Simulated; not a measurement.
## Energy of ZnO along a strain of the cell

System: ZnO (2 atoms in the cell).
Method: DFT LDA, scalar-relativistic, plane waves, PAW, no spin polarisation.

The 5 runs differ only in the geometry, by a strain of the cell at fixed fractional positions. Against run 3, the strain is εxx = η and εyy = η. The structure derives from a Materials Project entry.

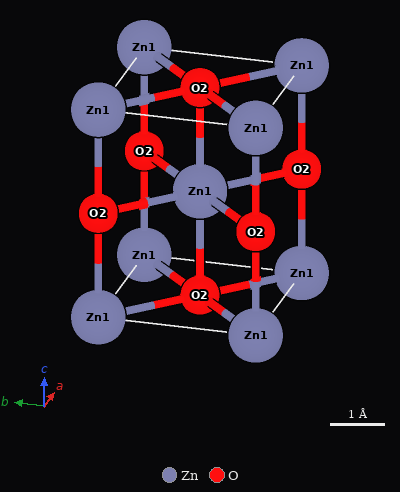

Figure 1. The structure of run 3 (ball-and-stick view of the cell 2 times as large as that of the calculation, set on its symmetry axes, seen at an oblique angle; atoms are numbered from 1 in the order of the input).

**Input of run 3**
```yaml
crystal:
  lattice:
    - [0.0, 2.169442, 2.11520595]
    - [2.169442, 0.0, 2.11520595]
    - [2.169442, 2.169442, 0.0]
  atoms:
    - { symbol: Zn, position: [0.0, 0.0, 0.0] }
    - { symbol: O, position: [0.5, 0.5, 0.5] }
basis:
  ecutwfc: 420
kpoints:
  mp_grid: { grid: [12, 12, 12] }
hamiltonian:
  xc: lda
scf:
  occupations: { method: gaussian, width: 0.05 }
output:
  forces: true
  stress: true
  eigenvalues: true
```

Run 4 differs from it as follows:
```diff
-    - [0.0, 2.169442, 2.11520595]
-    - [2.169442, 0.0, 2.11520595]
-    - [2.169442, 2.169442, 0.0]
+    - [0.0, 2.22367805, 2.11520595]
+    - [2.22367805, 0.0, 2.11520595]
+    - [2.22367805, 2.22367805, 0.0]
```

**Results, with one run withheld**

| run | strain parameter η (%) | free energy per atom, from the lowest run given (meV) | pressure (GPa) | gap on the mesh (eV) |
| --- | --- | --- | --- | --- |
| 1 | −5.0000 | 10.84 | 9.20 | 1.23 |
| 2 | −2.5000 | 0.00 | −2.51 | 1.05 |
| 3 | 0.0000 | 22.61 | −11.17 | 0.74 |
| 4 | 2.5000 | ? | ? | ? |
| 5 | 5.0000 | 134.24 | −22.09 | 0.27 |

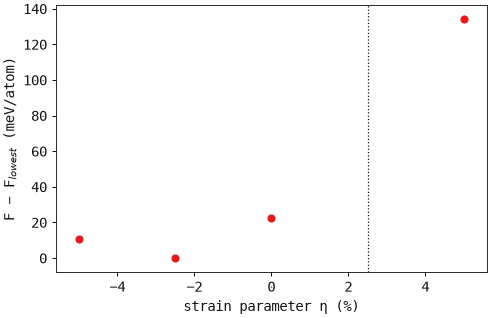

Figure 2. Free energy per atom of the runs given; the dotted line marks run 4.

Fit the runs given and predict run 4.

A quadratic polynomial in the coordinate, fitted to the 4 runs given, misses them by at most 2.47 meV per atom. With x = η + 0.6250, it reads F = 13.773 + 9.8898 x + 2.0589 x² (meV per atom). At run 4 it gives 64.79 meV per atom, and the run itself gives 69.70. The fit has its minimum at η = −3.0267 %. So low a polynomial doesn't follow these energies more closely. The gap on the mesh goes, without turning, from 1.23 eV in run 1 to 0.27 eV in run 5; run 4 has 0.48 eV. These are gaps of this functional on this mesh, which can miss the band edges; they aren't the measured gap.

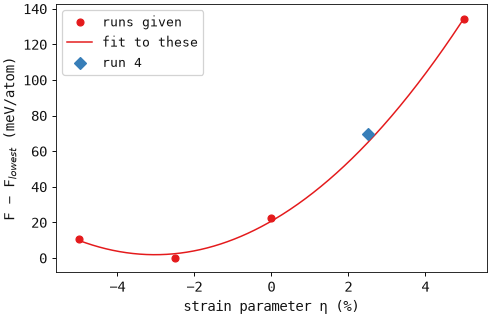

Figure 3. The fit and the withheld run.

**Output, shortened to warnings, some set-up lines, iterations and results (run 4)**
```
Basis set: ecut = 420 eV, 395 PW (Γ)
Symmetry: 16 space group operations
k-points: 163 of 1728
Initial density: superposition of atomic densities (neutral atoms: chi_scale 0, normalization atom), corrected by the library's trained network
[...]
SCF iter   1: F=—  HF=-3801.625996 eV  |F-HF|=—  |Δ(HF+E_count)|=         —  Δρ=1.88e-2  dr2=6.39e-2  ethr=1.77e-3  ⟨swp⟩=5.4  Hψ=11207  notcnv=0
SCF iter   2: F=—  HF=-3801.611683 eV  |F-HF|=—  |Δ(HF+E_count)|=   1.43e-2  Δρ=6.50e-3  dr2=1.00e-2  ethr=3.55e-4  ⟨swp⟩=2.0  Hψ=4052  notcnv=0
SCF iter   3: F=—  HF=-3801.609656 eV  |F-HF|=—  |Δ(HF+E_count)|=   2.03e-3  Δρ=3.65e-3  dr2=1.20e-3  ethr=5.58e-5  ⟨swp⟩=2.1  Hψ=3855  notcnv=0
SCF iter   4: F=—  HF=-3801.608964 eV  |F-HF|=—  |Δ(HF+E_count)|=   6.92e-4  Δρ=7.60e-4  dr2=4.51e-5  ethr=6.69e-6  ⟨swp⟩=2.0  Hψ=3948  notcnv=0
SCF iter   5: F=—  HF=-3801.608953 eV  |F-HF|=—  |Δ(HF+E_count)|=   1.12e-5  Δρ=8.88e-5  dr2=7.04e-7  ethr=2.51e-7  ⟨swp⟩=2.7  Hψ=3677  notcnv=0
SCF iter   6: F=-3801.608953 eV  HF=-3801.608953 eV  |F-HF|=4.20e-8  |Δ(HF+E_count)|=   3.36e-8  Δρ=1.73e-5  dr2=4.61e-8  ethr=5.56e-10  ⟨swp⟩=5.2  Hψ=9922  notcnv=0
SCF 1 converged in 6 iterations: F = -3801.608953 eV  dr2 = 4.61e-8
SCF converged after 6 iterations
Free energy (F): -3801.608953 eV
Harris-Foulkes:  -3801.608953 eV  (|F-HF|=4.20e-8)
Internal energy: -3801.608953 eV  (E = F + TS)
E sigma→0 (E₀):  -3801.608953 eV
Fermi energy:    8.870566 eV
--- Per-component energies (eV) ---
  E_band       = 56.171713
  E_kinetic    = 303.568584
  E_local      = -1767.053259  (includes V_loc(G=0)·N_el)
  E_nonlocal   = 673.293296
  E_hartree    = 718.025291
  E_xc         = -206.153874
  E_vxc        = -144.541864  (∫ρ·V_xc dr)
  E_paw        = -1909.281542  (= ΣΔE_a)
  E_vpaw       = -445.144817  (= ΣTr[D̂ρ^β])
  E_aug_tail   = 0.002059  (compensation charges beyond the density's cutoff)
  E_ewald      = -1615.663571
  E_core_change = 1.654063  (= ΣΔE_core)
  E_smearing   = -0.000000  (= −TS)
  E_closure    = 0.000000  (closes the sum)
  Σ components = -3801.608953   (vs F -3801.608953, Δ=0.00e0)
--- Forces (eV/Å), atoms counted from 1 ---
  atom   1  Zn    -0.00000000    -0.00000000    -0.00000000
  atom   2  O      0.00000000     0.00000000    -0.00000000
  max |Σ_I F_I| component: 1.10e-29 eV/Å
--- Stress (GPa, compression-positive) ---
      -17.847130       0.000000       0.000000
        0.000000     -17.847130      -0.000000
        0.000000       0.000000     -16.840587
  P = ⅓ Tr σ = -17.5116 GPa (-175.116 kbar)
```

Timing: 5 timed runs behind this (LDA single point; inputs of 2 atoms) took 1.1 to 2.4 s of wall time each (median 2.2 s), on one thread (processor not recorded). The program was a development build.
